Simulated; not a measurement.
Run report: GeSe$_{2}$, geometry relaxation (part 1 of 2)

GeSe$_{2}$ (I-42d, 6 atoms in the cell), computed with DFT PBE+D4, scalar-relativistic, plane waves, PAW, no spin polarisation.

The structure derives from a Materials Project entry. It belongs to a series of runs on one base structure; here: dispersion relaxed: D4.

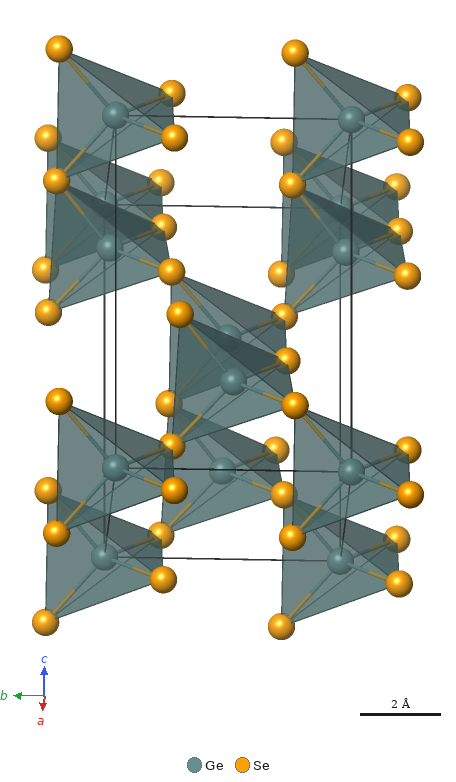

*The starting structure (polyhedral view of the cell 2 times as large as that of the calculation, set on its symmetry axes, seen at an oblique angle; polyhedra are completed across the faces of the cell).*

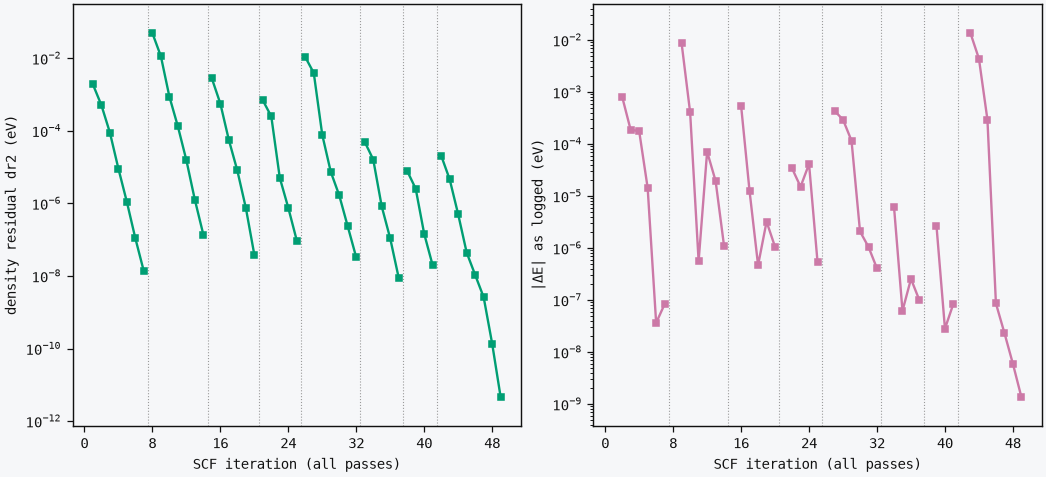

*Convergence of the self-consistent field: density residual dr2 and size of the energy change against the SCF iteration. The dotted lines part the SCF passes of the relaxation: geometry steps, rejected trials and re-solves on a re-selected basis.*

The 8 passes take 4 to 8 iterations each, 49 in all.

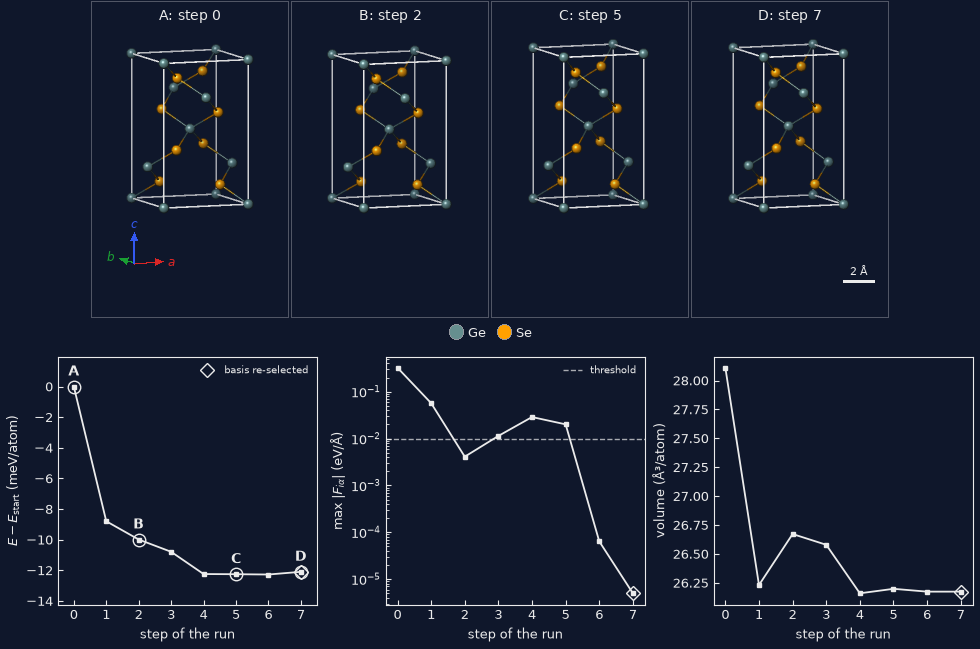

*Frames of the relaxation (ball-and-stick view of the cell 2 times as large as that of the calculation, set on its symmetry axes, seen slightly off an axis) above the curves, on which the letters mark them (the first geometry is step 0 here and step 1 in the log).*

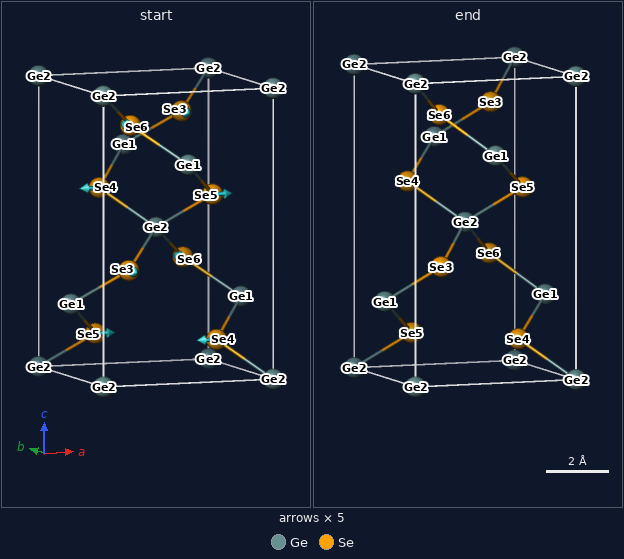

*Before (left) and after (right) the relaxation, at one scale (ball-and-stick view of the cell 2 times as large as that of the calculation, set on its symmetry axes, seen slightly off an axis). The teal arrows give the displacements (without the part carried along by the change of the cell), magnified 5 times.*

The largest moves relative to the cell, 0.14 Å, are those of Se3, Se4, Se5 and Se6. Ge stays in place. The volume changes by −6.9 %, with a = b 5.937 → 5.612 Å (−5.5 %), c 9.571 → 9.974 Å (+4.2 %). Distances before and after: Ge1–Se3 2.373 → 2.389 Å. Among the angles that change: Ge1–Se5–Ge2 106.9° → 103.5°, Se3–Ge2–Se6 119.4° → 117.1°. The space group stays I-42d (No. 122). After 6 geometry steps the energy has fallen by 12.3 meV per atom. Largest force component: 0.32 eV/Å at the start, under 0.0001 eV/Å at the end. The pressure goes from 0.22 to 0.00 GPa. A last SCF at the same geometry on a re-selected plane-wave basis shifts the energy by +0.2 meV per atom. (Atoms are counted from 1 in the order of the input.)

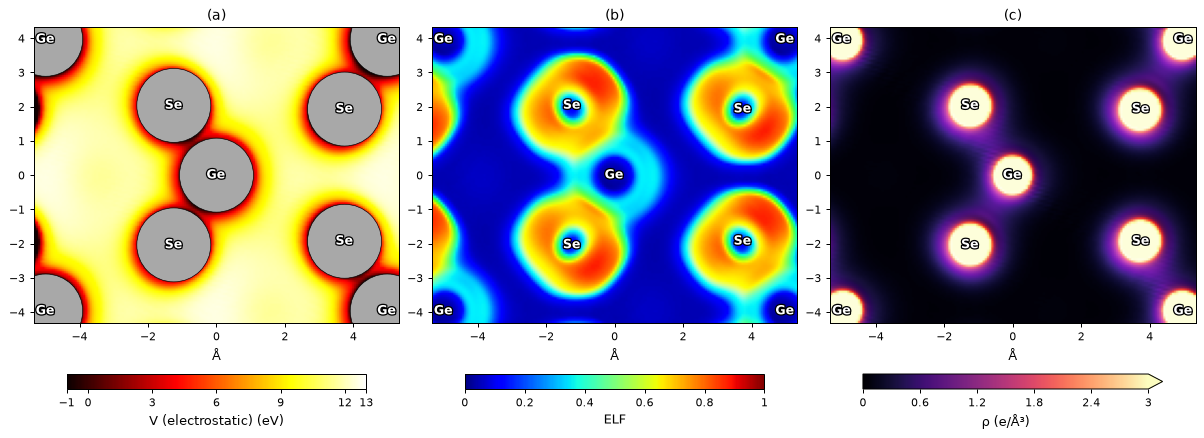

*(a) electrostatic potential energy of an electron; (b) electron localisation function; (c) valence charge density (pseudo) on the (11̄0) plane of the conventional cell. Grey discs, where drawn, cover atomic cores.*

The section cuts through Ge and Se sites. Ge–Se (2.39 Å): ρ at the midpoint is about 0.59 e/Å³; the ELF is about 0.75 at the midpoint. Away from the nuclei the density in this plane falls to 0.01 e/Å³ at its lowest. Outside the cores the potential energy rises away from the atoms and is highest about 2.2 Å from the nearest atoms; outside the discs it spans about 13 eV, and its zero is arbitrary. Core electrons are frozen (PAW), so the fields are smoothed inside the atomic spheres.

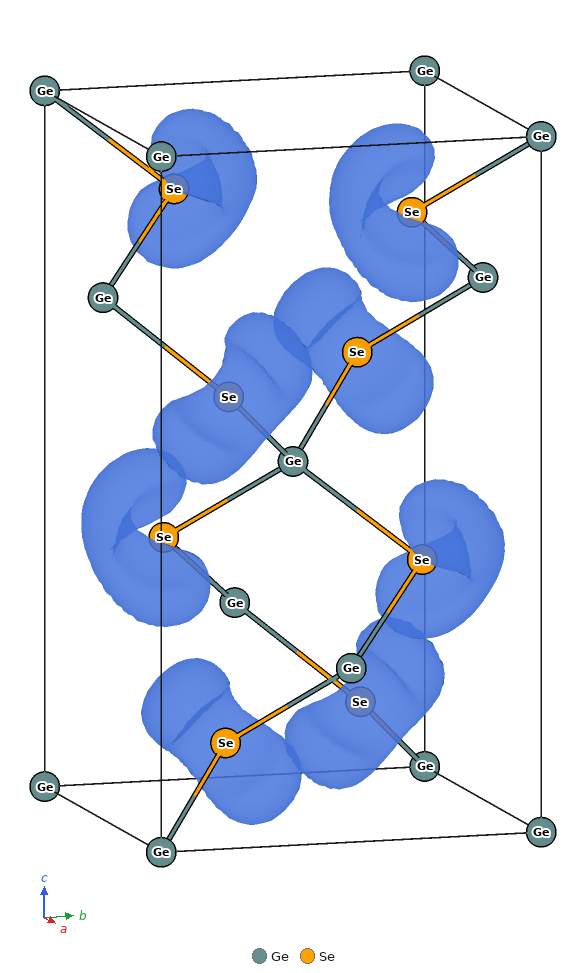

*Isosurface of the electron localisation function at 0.8 (blue), seen slightly off an axis. Only the valence region is drawn (cores and ρ < 0.01 e/Å³ removed). Sticks mark near contacts. The outline is the cell set on symmetry axes.*

Profiles from the grid: Ge–Se (2.39 Å): the ELF is about 0.75 at the midpoint.

These pictures come from the run below.

### Input
```yaml
crystal:
  lattice:
    - [-2.9683150457, 2.9683150457, 4.7856540259]
    - [2.9683150457, -2.9683150457, 4.7856540259]
    - [2.9683150457, 2.9683150457, -4.7856540259]
  atoms:
    - { symbol: Ge, position: [0.75, 0.25, 0.5] }
    - { symbol: Ge, position: [0.0, 0.0, 0.0] }
    - { symbol: Se, position: [0.63704322, 0.625, 0.51204322] }
    - { symbol: Se, position: [0.375, 0.88704322, 0.01204322] }
    - { symbol: Se, position: [0.875, 0.36295678, 0.98795678] }
    - { symbol: Se, position: [0.11295678, 0.125, 0.48795678] }
basis:
  ecutwfc: 420
kpoints:
  mp_grid: { grid: [6, 6, 6] }
hamiltonian:
  xc: pbe
  dispersion: d4
scf:
  occupations: { method: gaussian, width: 0.02 }
output:
  forces: true
  stress: true
  eigenvalues: true
  write_density: true
  write_potential: true
  elf: true
  volumetric_format: npy
relax:
  adjacent_minimum: "off"
  f_tol: 0.01
  max_steps: 60
  cell: { stress_tol: 0.05 }
```

Launched with:
```bash
dft run input.yaml --threads 1 --pin off --max-ram 2560MiB --backend cpu --events-out ev --progress --plain --runs-dir out
```

### Output
```
Engine: dft, x86_64-unknown-linux-gnu
Pseudopotentials: kind: paw
Pseudopotential: Ge, paw, valence charge 14, recommended cutoff 420 eV (normal), Ge.paw
Pseudopotential: Se, paw, valence charge 16, recommended cutoff 420 eV (normal), Se.paw
Functional definition: PBE
  parameter kappa = 0.804
  parameter beta = 0.06672455060314922
  exchange = pbe_x(kappa = kappa, mu = beta*pi^2/3)
  correlation = pbe_c(beta = beta)
Crystal: 6 atoms, lattice volume = 168.664 Å³
Basis set: ecut = 420 eV, 3283 PW (Γ), exchange–correlation on 90×90×90 points (8 copies of the dense FFT grid, shifted against one another)
Bands: 56, of which v1, the nominal top of the filled ones, is band 46 counted from 1 (45 counted from 0)
Symmetry: 8 space group operations
Space group: I-42d (ITA 122), of the structure as read, at distance tolerance 5.5e-5 Å
k-points: 30 of 216 (time reversal used)
Non-local potential: Ge, projectors of the file, l = 0: 2, l = 1: 2, l = 2: 3, l = 3: 1
Non-local potential: Se, projectors of the file, l = 0: 2, l = 1: 2, l = 2: 3, l = 3: 1
PAW form: soft (Blöchl's): semilocal exchange-correlation on the pseudo side does not see the compensation charge
PAW one-centre angular grid: Ge, 590 points (default); XC on 64 Gauss nodes
PAW one-centre angular grid: Se, 590 points (default); XC on 64 Gauss nodes
Initial density: superposition of atomic densities (neutral atoms: chi_scale 0, normalization atom), corrected by the library's trained network
Initial wavefunctions: pseudopotential atomic-orbital guess
Functional: x = pbe(κ = 0.804, μ = 0.2195149727645171), c = pbe(β = 0.06672455060314922)
SCF iter   1: F=—  HF=-30469.671039 eV  |F-HF|=—  |Δ(HF+E_count)|=         —  Δρ=1.10e-3  dr2=1.90e-3  ethr=1.77e-3  ⟨swp⟩=6.1  Hψ=6237  notcnv=0
preconditioner: auto → Resta (q_TF=auto, 2.466 Å⁻¹)  ε∞=3.5  [insulator: Δε(μ)=1.664 eV  Ē_g=10.268 eV  σ=0.020 eV  W_gap=1.00  n_scr=50 (ndim 8)  ℏωp=16.2 eV  f_vac=0.147  D(μ)=0.00/eV (n_scr^D=0)  ε∞_Penn≈3.5]
SCF iter   2: F=—  HF=-30469.670229 eV  |F-HF|=—  |Δ(HF+E_count)|=   8.10e-4  Δρ=6.87e-4  dr2=5.09e-4  ethr=2.07e-6  ⟨swp⟩=2.0  Hψ=2938  notcnv=0  defer=92
SCF iter   3: F=—  HF=-30469.670416 eV  |F-HF|=—  |Δ(HF+E_count)|=   1.87e-4  Δρ=2.74e-4  dr2=8.92e-5  ethr=5.53e-7  ⟨swp⟩=2.0  Hψ=2368  notcnv=0  defer=92
SCF iter   4: F=—  HF=-30469.670594 eV  |F-HF|=—  |Δ(HF+E_count)|=   1.78e-4  Δρ=8.33e-5  dr2=9.08e-6  ethr=9.69e-8  ⟨swp⟩=2.0  Hψ=2068  notcnv=0  defer=92
SCF iter   5: F=—  HF=-30469.670608 eV  |F-HF|=—  |Δ(HF+E_count)|=   1.44e-5  Δρ=2.93e-5  dr2=1.09e-6  ethr=9.87e-9  ⟨swp⟩=2.0  Hψ=2368  notcnv=0  defer=92
SCF iter   6: F=—  HF=-30469.670608 eV  |F-HF|=—  |Δ(HF+E_count)|=   3.64e-8  Δρ=7.45e-6  dr2=1.08e-7  ethr=1.19e-9  ⟨swp⟩=2.4  Hψ=2825  notcnv=0  defer=92
SCF iter   7: F=-30469.670608 eV  HF=-30469.670608 eV  |F-HF|=1.07e-8  |Δ(HF+E_count)|=   8.38e-8  Δρ=2.46e-6  dr2=1.33e-8  ethr=1.09e-10  ⟨swp⟩=12.0  Hψ=11607  notcnv=0
SCF 1 converged in 7 iterations: F = -30469.670608 eV  dr2 = 1.33e-8
  Residual-converged pass: ⟨swp⟩=1.0  Hψ=1800  notcnv=0  max |occ|·‖R‖ = 7.0e-9 eV (tolerance 1.0e-8 eV)  dr2=1.33e-8  dr2_onsite=1.17e-8  max |Δocc| = 0.0e0
  greatest PAW one-centre occupation: 1.000 electrons in one spin orbital (limit 2), on the Se atom at site 5 (counted from 0), in its partial waves of l = 2
relax step   1: F+E_penalty+E_count = -30469.67060842 eV  Δ(F+E_penalty+E_count) = +0.000e0 eV  max|allowed force component| = 3.239e-1 eV/Å  Δτ_max = 0.0000 Å  P = +0.221 GPa  Ω = 168.664 Å³  (7 SCF iters, dr2 threshold 1.00e-7 eV, accepted)
Crystal: 6 atoms, lattice volume = 157.388 Å³
Basis set: ecut = 420 eV, 3079 PW (Γ), exchange–correlation on 90×90×90 points (8 copies of the dense FFT grid, shifted against one another)
Initial density: handed on by an earlier stage of this run
Initial wavefunctions: those handed on with the density
iter 1 solved again at ethr=5.29e-5 eV; its pass at ethr=3.10e-3 eV (dr2=4.87e-2 eV) is discarded
SCF iter   1: F=—  HF=-30469.732281 eV  |F-HF|=—  |Δ(HF+E_count)|=         —  Δρ=6.28e-3  dr2=4.94e-2  ethr=5.29e-5  ⟨swp⟩=2.6  Hψ=7630  notcnv=0
preconditioner: auto → Resta (q_TF=auto, 2.495 Å⁻¹)  ε∞=3.7  [insulator: Δε(μ)=1.167 eV  Ē_g=10.254 eV  σ=0.020 eV  W_gap=1.00  n_scr=34 (ndim 8)  ℏωp=16.7 eV  f_vac=0.079  D(μ)=0.00/eV (n_scr^D=0)  ε∞_Penn≈3.7]
SCF iter   2: F=—  HF=-30469.723681 eV  |F-HF|=—  |Δ(HF+E_count)|=   8.60e-3  Δρ=3.36e-3  dr2=1.14e-2  ethr=5.29e-5  ⟨swp⟩=2.8  Hψ=2235  notcnv=0
SCF iter   3: F=—  HF=-30469.723274 eV  |F-HF|=—  |Δ(HF+E_count)|=   4.07e-4  Δρ=8.21e-4  dr2=8.82e-4  ethr=1.24e-5  ⟨swp⟩=2.8  Hψ=3178  notcnv=0
SCF iter   4: F=—  HF=-30469.723275 eV  |F-HF|=—  |Δ(HF+E_count)|=   5.60e-7  Δρ=2.81e-4  dr2=1.33e-4  ethr=9.58e-7  ⟨swp⟩=2.6  Hψ=3316  notcnv=0
SCF iter   5: F=—  HF=-30469.723346 eV  |F-HF|=—  |Δ(HF+E_count)|=   7.13e-5  Δρ=8.54e-5  dr2=1.56e-5  ethr=1.44e-7  ⟨swp⟩=2.0  Hψ=2460  notcnv=0
SCF iter   6: F=—  HF=-30469.723366 eV  |F-HF|=—  |Δ(HF+E_count)|=   1.95e-5  Δρ=2.77e-5  dr2=1.26e-6  ethr=1.69e-8  ⟨swp⟩=2.0  Hψ=3058  notcnv=0
SCF iter   7: F=-30469.723367 eV  HF=-30469.723367 eV  |F-HF|=2.08e-7  |Δ(HF+E_count)|=   1.08e-6  Δρ=1.03e-5  dr2=1.38e-7  ethr=6.52e-10  ⟨swp⟩=9.8  Hψ=13519  notcnv=0
SCF 2 converged in 7 iterations: F = -30469.723367 eV  dr2 = 1.38e-7
  greatest PAW one-centre occupation: 1.000 electrons in one spin orbital (limit 2), on the Se atom at site 3 (counted from 0), in its partial waves of l = 2
relax step   2: F+E_penalty+E_count = -30469.72336693 eV  Δ(F+E_penalty+E_count) = -5.276e-2 eV  max|allowed force component| = 5.700e-2 eV/Å  Δτ_max = 0.1170 Å  P = +0.192 GPa  Ω = 157.388 Å³  energy of the carried Pulay correction = +1.145e-3 eV  (7 SCF iters, dr2 threshold 6.00e-7 eV, accepted)
Crystal: 6 atoms, lattice volume = 160.036 Å³
Basis set: ecut = 420 eV, 3135 PW (Γ), exchange–correlation on 90×90×90 points (8 copies of the dense FFT grid, shifted against one another)
iter 1 solved again at ethr=3.15e-6 eV; its pass at ethr=3.10e-3 eV (dr2=2.90e-3 eV) is discarded
SCF iter   1: F=—  HF=-30469.731081 eV  |F-HF|=—  |Δ(HF+E_count)|=         —  Δρ=1.26e-3  dr2=2.79e-3  ethr=3.15e-6  ⟨swp⟩=2.3  Hψ=7588  notcnv=0
preconditioner: auto → Resta (q_TF=auto, 2.488 Å⁻¹)  ε∞=3.6  [insulator: Δε(μ)=1.271 eV  Ē_g=10.245 eV  σ=0.020 eV  W_gap=1.00  n_scr=34 (ndim 8)  ℏωp=16.6 eV  f_vac=0.103  D(μ)=0.00/eV (n_scr^D=0)  ε∞_Penn≈3.6]
SCF iter   2: F=—  HF=-30469.730534 eV  |F-HF|=—  |Δ(HF+E_count)|=   5.46e-4  Δρ=6.57e-4  dr2=5.65e-4  ethr=3.03e-6  ⟨swp⟩=2.0  Hψ=2189  notcnv=0
SCF iter   3: F=—  HF=-30469.730522 eV  |F-HF|=—  |Δ(HF+E_count)|=   1.23e-5  Δρ=2.00e-4  dr2=5.63e-5  ethr=6.14e-7  ⟨swp⟩=2.0  Hψ=2498  notcnv=0
SCF iter   4: F=—  HF=-30469.730521 eV  |F-HF|=—  |Δ(HF+E_count)|=   4.69e-7  Δρ=6.71e-5  dr2=8.07e-6  ethr=6.12e-8  ⟨swp⟩=2.7  Hψ=3236  notcnv=0
SCF iter   5: F=—  HF=-30469.730525 eV  |F-HF|=—  |Δ(HF+E_count)|=   3.22e-6  Δρ=1.99e-5  dr2=7.59e-7  ethr=8.77e-9  ⟨swp⟩=2.0  Hψ=2460  notcnv=0
SCF iter   6: F=-30469.730526 eV  HF=-30469.730526 eV  |F-HF|=1.29e-8  |Δ(HF+E_count)|=   1.05e-6  Δρ=4.81e-6  dr2=3.88e-8  ethr=6.52e-10  ⟨swp⟩=9.3  Hψ=13210  notcnv=0
SCF 3 converged in 6 iterations: F = -30469.730526 eV  dr2 = 3.88e-8
  greatest PAW one-centre occupation: 1.000 electrons in one spin orbital (limit 2), on the Se atom at site 4 (counted from 0), in its partial waves of l = 2
relax step   3: F+E_penalty+E_count = -30469.73052569 eV  Δ(F+E_penalty+E_count) = -7.159e-3 eV  max|allowed force component| = 4.108e-3 eV/Å  Δτ_max = 0.0184 Å  P = -0.052 GPa  Ω = 160.036 Å³  energy of the carried Pulay correction = +8.688e-4 eV  (6 SCF iters, dr2 threshold 6.00e-7 eV, accepted)
Crystal: 6 atoms, lattice volume = 159.478 Å³
Basis set: ecut = 420 eV, 3129 PW (Γ), exchange–correlation on 90×90×90 points (8 copies of the dense FFT grid, shifted against one another)
iter 1 solved again at ethr=7.54e-7 eV; its pass at ethr=3.10e-3 eV (dr2=6.94e-4 eV) is discarded
SCF iter   1: F=—  HF=-30469.735310 eV  |F-HF|=—  |Δ(HF+E_count)|=         —  Δρ=7.99e-4  dr2=6.95e-4  ethr=7.54e-7  ⟨swp⟩=2.9  Hψ=8484  notcnv=0
preconditioner: auto → Resta (q_TF=auto, 2.489 Å⁻¹)  ε∞=3.6  [insulator: Δε(μ)=1.254 eV  Ē_g=10.250 eV  σ=0.020 eV  W_gap=1.00  n_scr=34 (ndim 8)  ℏωp=16.6 eV  f_vac=0.095  D(μ)=0.00/eV (n_scr^D=0)  ε∞_Penn≈3.6]
SCF iter   2: F=—  HF=-30469.735276 eV  |F-HF|=—  |Δ(HF+E_count)|=   3.41e-5  Δρ=4.55e-4  dr2=2.49e-4  ethr=7.54e-7  ⟨swp⟩=1.0  Hψ=1680  notcnv=0
SCF iter   3: F=—  HF=-30469.735291 eV  |F-HF|=—  |Δ(HF+E_count)|=   1.51e-5  Δρ=5.78e-5  dr2=5.06e-6  ethr=2.71e-7  ⟨swp⟩=2.0  Hψ=2160  notcnv=0
SCF iter   4: F=—  HF=-30469.735332 eV  |F-HF|=—  |Δ(HF+E_count)|=   4.14e-5  Δρ=1.96e-5  dr2=7.56e-7  ethr=5.50e-9  ⟨swp⟩=2.0  Hψ=3060  notcnv=0
SCF iter   5: F=-30469.735333 eV  HF=-30469.735333 eV  |F-HF|=1.37e-7  |Δ(HF+E_count)|=   5.35e-7  Δρ=6.64e-6  dr2=9.48e-8  ethr=1.90e-10  ⟨swp⟩=9.6  Hψ=14317  notcnv=0
SCF 4 converged in 5 iterations: F = -30469.735333 eV  dr2 = 9.48e-8
relax step   4: F+E_penalty+E_count = -30469.73533314 eV  Δ(F+E_penalty+E_count) = -4.807e-3 eV  max|allowed force component| = 1.139e-2 eV/Å  Δτ_max = 0.0089 Å  P = +0.018 GPa  Ω = 159.478 Å³  energy of the carried Pulay correction = +9.266e-4 eV  (5 SCF iters, dr2 threshold 1.75e-7 eV, accepted)
Crystal: 6 atoms, lattice volume = 156.959 Å³
Basis set: ecut = 420 eV, 3065 PW (Γ), exchange–correlation on 90×90×90 points (8 copies of the dense FFT grid, shifted against one another)
iter 1 solved again at ethr=1.04e-5 eV; its pass at ethr=3.10e-3 eV (dr2=9.59e-3 eV) is discarded
```

The PBE+D4 cell relaxation behind this (6 atoms in its input) took 3.6 min of wall time on one thread of Intel Xeon Platinum 8259CL (Skylake/Cascade Lake), with a peak memory of 0.6 GiB. The host was shared with other jobs. The program was a development build.
